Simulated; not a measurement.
## Band-structure calculation of In₂O₃ (part 2 of 3)

The same run, continued: In₂O₃ (40 atoms in the cell); DFT PBE, spin-orbit coupling, plane waves, PAW; cutoff 420 eV, 4×4×4 k-mesh, Gaussian smearing of 0.02 eV. The structure derives from an entry of the Crystallography Open Database.

**Output, continued**
```
  k-point 0: bands = ["-9.4245", "-9.4245", "-8.8698", "-8.8698", "-8.8698", "-8.8698", "-8.8034", "-8.8034", "-8.7996", "-8.7996", ... 222 levels left out ..., "3.9685", "3.9685", "3.9711", "3.9711", "4.1652", "4.1652", "4.5021", "4.5021", "4.5021", "4.5021", "4.5262", "4.5262", "4.8997", "4.8997", "4.9574", "4.9574", "4.9574", "4.9574", "5.1427", "5.1427", "5.2036", "5.2036", "5.2472", "5.2472", "5.2472", "5.2472", "5.2693", "5.2693", "5.2693",
      "5.2693", "5.2900", "5.2900", "5.7156", "5.7156", "5.9505", "5.9505", "5.9648", "5.9648", "5.9648", "5.9648", "6.0069", "6.0069", "6.0069", "6.0069", "6.3723", "6.3723", "6.3723", "6.3723", "6.4065", "6.4065", "6.4155", "6.4155", "6.4248", "6.4248", "6.4248", "6.4248", "6.5071", "6.5071", "6.5071", "6.5071", "6.5281", "6.5281", "6.5477", "6.5477", "6.6369", "6.6369", "6.6369", "6.6369", "6.6927",
      "6.6927", "6.6932", "6.6932", "6.6932", "6.6932", "7.0234", "7.0234", "7.0234", "7.0234", "7.2919", "7.2919", "7.3311", "7.3311", "7.3311", "7.3311", "7.3504", "7.3504", "7.3615", "7.3615", "7.3615", "7.3615", "7.6231", "7.6231", "7.6231", "7.6231", "7.6500", "7.6500", "7.7373", "7.7373", "7.7373", "7.7373", "7.7406", "7.7406", "7.7903", "7.7903", "7.7903", "7.7903", "7.8197", "7.8197", "7.8249",
      "7.8249", "7.8343", "7.8343", "7.8343", "7.8343", "8.0518", "8.0518", "8.0518", "8.0518", "8.0608", "8.0608", "8.9937", "8.9937", "13.2597", "13.2597", "13.2725", "13.2725", "13.2725", "13.2725", "13.3529", "13.3529", "13.3912", "13.3912", "13.3912", "13.3912", "13.3947", "13.3947", "13.4004", "13.4004", "13.4004", "13.4004", "13.5123", "13.5123", "13.5123", "13.5123", "13.5281", "13.5281", "14.2069", "14.2069", "14.2069",
      "14.2069", "14.3243", "14.3243", "14.5432", "14.5432", "14.5432", "14.5432", "14.5560", "14.5560", "14.9939", "14.9939", "15.4674", "15.4674", "15.4674", "15.4674", "15.4885", "15.4885", "15.8993", "15.8993", "15.8993", "15.8993", "15.9453", "15.9453", "16.6578", "16.6578", "16.6578", "16.6578", "16.8239", "16.8239", "17.0953", "17.0953", "17.3286", "17.3286", "17.3286", "17.3286", "17.4553", "17.4553", "17.4553", "17.4553", "18.0029",
      "18.0029", "18.1317", "18.1317", "18.1317", "18.1317", "18.3974", "18.3974", "18.3974", "18.3974", "18.4277", "18.4277"]
  k-point 1: bands = ["-9.3601", "-9.3601", "-8.9779", "-8.9779", "-8.9118", "-8.9118", "-8.8742", "-8.8742", "-8.8469", "-8.8469", ... 222 levels left out ..., "4.1834", "4.1834", "4.2222", "4.2222", "4.4758", "4.4758", "4.5050", "4.5050", "4.5363", "4.5363", "4.5551", "4.5551", "4.9224", "4.9224", "4.9537", "4.9537", "5.0394", "5.0394", "5.1324", "5.1324", "5.1541", "5.1541", "5.2312", "5.2312", "5.2617", "5.2617", "5.3194", "5.3194", "5.4260",
      "5.4260", "5.5398", "5.5398", "5.5627", "5.5627", "5.7274", "5.7274", "5.8537", "5.8537", "5.8995", "5.8995", "5.9396", "5.9396", "5.9831", "5.9831", "6.1360", "6.1360", "6.1908", "6.1908", "6.2958", "6.2958", "6.3132", "6.3132", "6.4223", "6.4223", "6.5126", "6.5126", "6.5267", "6.5267", "6.5947", "6.5947", "6.6398", "6.6398", "6.6484", "6.6484", "6.7052", "6.7052", "6.7149", "6.7149", "6.8114",
      "6.8114", "6.8455", "6.8455", "6.9665", "6.9665", "7.0461", "7.0461", "7.1039", "7.1039", "7.1297", "7.1297", "7.1658", "7.1658", "7.1685", "7.1685", "7.2264", "7.2264", "7.2986", "7.2986", "7.3927", "7.3927", "7.4905", "7.4905", "7.5524", "7.5524", "7.6327", "7.6327", "7.6622", "7.6622", "7.6963", "7.6963", "7.7119", "7.7119", "7.7818", "7.7818", "7.7850", "7.7850", "7.8041", "7.8041", "7.8301",
      "7.8301", "7.8803", "7.8803", "7.9449", "7.9449", "8.0145", "8.0145", "8.0276", "8.0276", "8.0536", "8.0536", "9.7749", "9.7749", "12.3236", "12.3236", "12.9231", "12.9231", "12.9432", "12.9432", "12.9868", "12.9868", "13.0180", "13.0180", "13.4197", "13.4197", "13.5385", "13.5385", "13.7012", "13.7012", "13.7799", "13.7799", "13.7896", "13.7896", "13.8880", "13.8880", "14.0022", "14.0022", "14.1067", "14.1067", "14.1174",
      "14.1174", "14.3705", "14.3705", "14.7228", "14.7228", "14.7689", "14.7689", "14.8332", "14.8332", "14.9652", "14.9652", "15.2479", "15.2479", "15.2979", "15.2979", "15.4396", "15.4396", "15.7152", "15.7152", "16.1163", "16.1163", "16.2399", "16.2399", "16.4724", "16.4724", "16.5214", "16.5214", "16.7995", "16.7995", "17.1360", "17.1360", "17.2528", "17.2528", "17.3848", "17.3848", "17.4842", "17.4842", "17.5147", "17.5147", "17.8107",
      "17.8107", "17.9098", "17.9098", "18.1421", "18.1421", "18.2383", "18.2383", "18.3156", "18.3156", "18.4645", "18.4645"]
  k-point 2: bands = ["-9.1891", "-9.1891", "-9.1891", "-9.1891", "-8.9297", "-8.9297", "-8.9297", "-8.9297", "-8.8518", "-8.8518", ... 222 levels left out ..., "4.2594", "4.2594", "4.2594", "4.2594", "4.5128", "4.5128", "4.5128", "4.5128", "4.7579", "4.7579", "4.7579", "4.7579", "4.9909", "4.9909", "4.9909", "4.9909", "5.1602", "5.1602", "5.1602", "5.1602", "5.2207", "5.2207", "5.2207", "5.2207", "5.2716", "5.2716", "5.2716", "5.2716", "5.4798",
      "5.4798", "5.4798", "5.4798", "5.6702", "5.6702", "5.6702", "5.6702", "5.8035", "5.8035", "5.8035", "5.8035", "6.0377", "6.0377", "6.0377", "6.0377", "6.0934", "6.0934", "6.0934", "6.0934", "6.1505", "6.1505", "6.1505", "6.1505", "6.3303", "6.3303", "6.3303", "6.3303", "6.4557", "6.4557", "6.4557", "6.4557", "6.6192", "6.6192", "6.6192", "6.6192", "6.7717", "6.7717", "6.7717", "6.7717", "6.9378",
      "6.9378", "6.9378", "6.9378", "7.0347", "7.0347", "7.0347", "7.0347", "7.1336", "7.1336", "7.1336", "7.1336", "7.1948", "7.1948", "7.1948", "7.1948", "7.2620", "7.2620", "7.2620", "7.2620", "7.4559", "7.4559", "7.4559", "7.4559", "7.5895", "7.5895", "7.5895", "7.5895", "7.6491", "7.6491", "7.6491", "7.6491", "7.7303", "7.7303", "7.7303", "7.7303", "7.7943", "7.7943", "7.7943", "7.7943", "7.8540",
      "7.8540", "7.8540", "7.8540", "7.9239", "7.9239", "7.9239", "7.9239", "8.0329", "8.0329", "8.0329", "8.0329", "11.0596", "11.0596", "11.0596", "11.0596", "12.7448", "12.7448", "12.7448", "12.7448", "12.8431", "12.8431", "12.8431", "12.8431", "13.6623", "13.6623", "13.6623", "13.6623", "13.7499", "13.7499", "13.7499", "13.7499", "13.9164", "13.9164", "13.9164", "13.9164", "14.0548", "14.0548", "14.0548", "14.0548", "14.3941",
      "14.3941", "14.3941", "14.3941", "14.7761", "14.7761", "14.7761", "14.7761", "15.1596", "15.1596", "15.1596", "15.1596", "15.3432", "15.3432", "15.3432", "15.3432", "15.5775", "15.5775", "15.5775", "15.5775", "15.8429", "15.8429", "15.8429", "15.8429", "16.4521", "16.4521", "16.4521", "16.4521", "17.0241", "17.0241", "17.0241", "17.0241", "17.2641", "17.2641", "17.2641", "17.2641", "17.6160", "17.6160", "17.6160", "17.6160", "17.8793",
      "17.8793", "17.8793", "17.8793", "18.0711", "18.0711", "18.0711", "18.0711", "18.3143", "18.3143", "18.3143", "18.3143"]
  k-point 7: bands = ["-9.0296", "-9.0296", "-9.0296", "-9.0296", "-9.0257", "-9.0257", "-8.9304", "-8.9304", "-8.9291", "-8.9291", ... 222 levels left out ..., "4.4891", "4.4891", "4.4891", "4.4891", "4.5557", "4.5557", "4.5557", "4.5557", "4.5755", "4.5755", "4.5772", "4.5772", "4.6169", "4.6169", "4.6169", "4.6169", "4.8312", "4.8312", "4.8717", "4.8717", "4.8717", "4.8717", "5.1315", "5.1315", "5.3164", "5.3164", "5.3164", "5.3164", "5.3420",
      "5.3420", "5.4753", "5.4753", "5.6263", "5.6263", "5.6263", "5.6263", "5.8845", "5.8845", "5.8845", "5.8845", "6.0217", "6.0217", "6.0324", "6.0324", "6.0324", "6.0324", "6.3178", "6.3178", "6.3333", "6.3333", "6.3333", "6.3333", "6.4251", "6.4251", "6.4251", "6.4251", "6.4454", "6.4454", "6.5158", "6.5158", "6.5158", "6.5158", "6.7216", "6.7216", "6.7346", "6.7346", "6.7346", "6.7346", "6.8166",
      "6.8166", "6.8166", "6.8166", "6.8372", "6.8372", "6.9121", "6.9121", "6.9121", "6.9121", "7.2782", "7.2782", "7.2782", "7.2782", "7.2989", "7.2989", "7.4055", "7.4055", "7.4055", "7.4055", "7.4726", "7.4726", "7.6327", "7.6327", "7.6327", "7.6327", "7.6521", "7.6521", "7.8171", "7.8171", "7.8171", "7.8171", "7.8183", "7.8183", "7.8183", "7.8183", "7.8194", "7.8194", "7.8231", "7.8231", "7.8231",
      "7.8231", "7.8381", "7.8381", "7.8530", "7.8530", "7.8535", "7.8535", "7.8535", "7.8535", "7.9164", "7.9164", "11.9371", "11.9371", "11.9515", "11.9515", "11.9515", "11.9515", "11.9681", "11.9681", "11.9681", "11.9681", "11.9828", "11.9828", "13.3882", "13.3882", "13.3882", "13.3882", "13.3913", "13.3913", "13.6147", "13.6147", "14.4000", "14.4000", "14.4000", "14.4000", "14.4025", "14.4025", "14.5193", "14.5193", "14.7432",
      "14.7432", "14.7441", "14.7441", "14.7441", "14.7441", "14.8858", "14.8858", "14.8858", "14.8858", "14.9523", "14.9523", "16.0182", "16.0182", "16.0221", "16.0221", "16.0836", "16.0836", "16.0895", "16.0895", "16.0895", "16.0895", "16.2435", "16.2435", "16.2585", "16.2585", "16.2585", "16.2585", "16.9108", "16.9108", "16.9108", "16.9108", "16.9312", "16.9312", "17.2975", "17.2975", "17.2975", "17.2975", "17.3162", "17.3162", "17.4293",
      "17.4293", "17.4293", "17.4293", "17.5040", "17.5040", "17.5040", "17.5040", "17.5865", "17.5865", "17.5865", "17.5865"]
--- Löwdin populations: 40 sites ---
  site symbol       q [e]
     0     In     11.8436
     1     In     11.8436
     2     In     11.8436
     3     In     11.8436
     4     In     11.8436
     5     In     11.8436
     6     In     11.8436
     7     In     11.8436
     8     In     11.8436
     9     In     11.8436
    10     In     11.8436
    11     In     11.8436
    12     In     11.8419
    13     In     11.8419
    14     In     11.8419
    15     In     11.8419
    16      O      6.7305
    17      O      6.7305
    18      O      6.7305
    19      O      6.7305
    20      O      6.7305
    21      O      6.7305
    22      O      6.7305
    23      O      6.7305
    24      O      6.7305
    25      O      6.7305
    26      O      6.7305
    27      O      6.7305
    28      O      6.7305
    29      O      6.7305
    30      O      6.7305
    31      O      6.7305
    32      O      6.7305
    33      O      6.7305
    34      O      6.7305
    35      O      6.7305
    36      O      6.7305
    37      O      6.7305
    38      O      6.7305
    39      O      6.7305
  spilling = 0.002778 (of n_electrons = 352.000000)
```

**File populations.tsv**
```
# site	symbol	l	j	q
# orbitals = lowdin
# n_electrons = 352.000000
# spilling = 0.002778
0	In	0_5S	0.5	0.712532
0	In	1_5P	0.5	0.393046
0	In	1_5P	1.5	0.748900
0	In	2_4D	1.5	3.995964
0	In	2_4D	2.5	5.993116
1	In	0_5S	0.5	0.712532
1	In	1_5P	0.5	0.393046
1	In	1_5P	1.5	0.748900
1	In	2_4D	1.5	3.995964
1	In	2_4D	2.5	5.993116
2	In	0_5S	0.5	0.712532
2	In	1_5P	0.5	0.393046
2	In	1_5P	1.5	0.748900
2	In	2_4D	1.5	3.995964
2	In	2_4D	2.5	5.993116
3	In	0_5S	0.5	0.712532
3	In	1_5P	0.5	0.393046
3	In	1_5P	1.5	0.748900
3	In	2_4D	1.5	3.995964
3	In	2_4D	2.5	5.993116
4	In	0_5S	0.5	0.712532
4	In	1_5P	0.5	0.393046
4	In	1_5P	1.5	0.748900
4	In	2_4D	1.5	3.995964
4	In	2_4D	2.5	5.993116
5	In	0_5S	0.5	0.712532
5	In	1_5P	0.5	0.393046
5	In	1_5P	1.5	0.748900
5	In	2_4D	1.5	3.995964
5	In	2_4D	2.5	5.993116
6	In	0_5S	0.5	0.712532
6	In	1_5P	0.5	0.393046
6	In	1_5P	1.5	0.748900
6	In	2_4D	1.5	3.995964
6	In	2_4D	2.5	5.993116
7	In	0_5S	0.5	0.712532
7	In	1_5P	0.5	0.393046
7	In	1_5P	1.5	0.748900
7	In	2_4D	1.5	3.995964
7	In	2_4D	2.5	5.993116
8	In	0_5S	0.5	0.712532
8	In	1_5P	0.5	0.393046
8	In	1_5P	1.5	0.748900
8	In	2_4D	1.5	3.995964
8	In	2_4D	2.5	5.993116
9	In	0_5S	0.5	0.712532
9	In	1_5P	0.5	0.393046
9	In	1_5P	1.5	0.748900
9	In	2_4D	1.5	3.995964
9	In	2_4D	2.5	5.993116
10	In	0_5S	0.5	0.712532
10	In	1_5P	0.5	0.393046
10	In	1_5P	1.5	0.748900
10	In	2_4D	1.5	3.995964
10	In	2_4D	2.5	5.993116
11	In	0_5S	0.5	0.712532
11	In	1_5P	0.5	0.393046
11	In	1_5P	1.5	0.748900
11	In	2_4D	1.5	3.995964
11	In	2_4D	2.5	5.993116
12	In	0_5S	0.5	0.708294
12	In	1_5P	0.5	0.393161
12	In	1_5P	1.5	0.750483
12	In	2_4D	1.5	3.996269
12	In	2_4D	2.5	5.993702
13	In	0_5S	0.5	0.708294
13	In	1_5P	0.5	0.393161
13	In	1_5P	1.5	0.750483
13	In	2_4D	1.5	3.996269
13	In	2_4D	2.5	5.993702
14	In	0_5S	0.5	0.708294
14	In	1_5P	0.5	0.393161
14	In	1_5P	1.5	0.750483
14	In	2_4D	1.5	3.996269
14	In	2_4D	2.5	5.993702
15	In	0_5S	0.5	0.708294
15	In	1_5P	0.5	0.393161
15	In	1_5P	1.5	0.750483
15	In	2_4D	1.5	3.996269
15	In	2_4D	2.5	5.993702
16	O	0_2S	0.5	1.735767
16	O	1_2P	0.5	1.670486
16	O	1_2P	1.5	3.324235
17	O	0_2S	0.5	1.735767
17	O	1_2P	0.5	1.670486
17	O	1_2P	1.5	3.324235
18	O	0_2S	0.5	1.735767
18	O	1_2P	0.5	1.670486
18	O	1_2P	1.5	3.324235
19	O	0_2S	0.5	1.735767
19	O	1_2P	0.5	1.670486
19	O	1_2P	1.5	3.324235
20	O	0_2S	0.5	1.735767
20	O	1_2P	0.5	1.670486
20	O	1_2P	1.5	3.324235
21	O	0_2S	0.5	1.735767
21	O	1_2P	0.5	1.670486
21	O	1_2P	1.5	3.324235
22	O	0_2S	0.5	1.735767
22	O	1_2P	0.5	1.670486
22	O	1_2P	1.5	3.324235
23	O	0_2S	0.5	1.735767
23	O	1_2P	0.5	1.670486
23	O	1_2P	1.5	3.324235
24	O	0_2S	0.5	1.735767
24	O	1_2P	0.5	1.670486
24	O	1_2P	1.5	3.324235
25	O	0_2S	0.5	1.735767
25	O	1_2P	0.5	1.670486
25	O	1_2P	1.5	3.324235
26	O	0_2S	0.5	1.735767
26	O	1_2P	0.5	1.670486
26	O	1_2P	1.5	3.324235
27	O	0_2S	0.5	1.735767
27	O	1_2P	0.5	1.670486
27	O	1_2P	1.5	3.324235
28	O	0_2S	0.5	1.735767
28	O	1_2P	0.5	1.670486
28	O	1_2P	1.5	3.324235
29	O	0_2S	0.5	1.735767
29	O	1_2P	0.5	1.670486
29	O	1_2P	1.5	3.324235
30	O	0_2S	0.5	1.735767
30	O	1_2P	0.5	1.670486
30	O	1_2P	1.5	3.324235
31	O	0_2S	0.5	1.735767
31	O	1_2P	0.5	1.670486
31	O	1_2P	1.5	3.324235
32	O	0_2S	0.5	1.735767
32	O	1_2P	0.5	1.670486
32	O	1_2P	1.5	3.324235
33	O	0_2S	0.5	1.735767
33	O	1_2P	0.5	1.670486
33	O	1_2P	1.5	3.324235
34	O	0_2S	0.5	1.735767
34	O	1_2P	0.5	1.670486
34	O	1_2P	1.5	3.324235
35	O	0_2S	0.5	1.735767
35	O	1_2P	0.5	1.670486
35	O	1_2P	1.5	3.324235
36	O	0_2S	0.5	1.735767
36	O	1_2P	0.5	1.670486
36	O	1_2P	1.5	3.324235
37	O	0_2S	0.5	1.735767
37	O	1_2P	0.5	1.670486
37	O	1_2P	1.5	3.324235
38	O	0_2S	0.5	1.735767
38	O	1_2P	0.5	1.670486
38	O	1_2P	1.5	3.324235
39	O	0_2S	0.5	1.735767
39	O	1_2P	0.5	1.670486
39	O	1_2P	1.5	3.324235
```

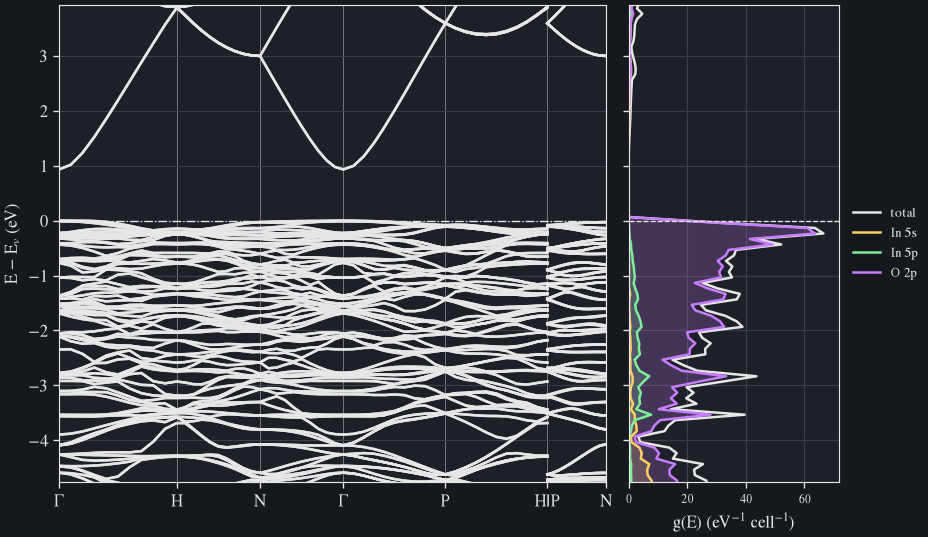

Band structure along Γ–H–N–Γ–P–H|P–N and density of states (projected on Löwdin-orthogonalised atomic shells), with energies from the valence-band top. There is a gap of 0.93 eV on this path, direct, at Γ.
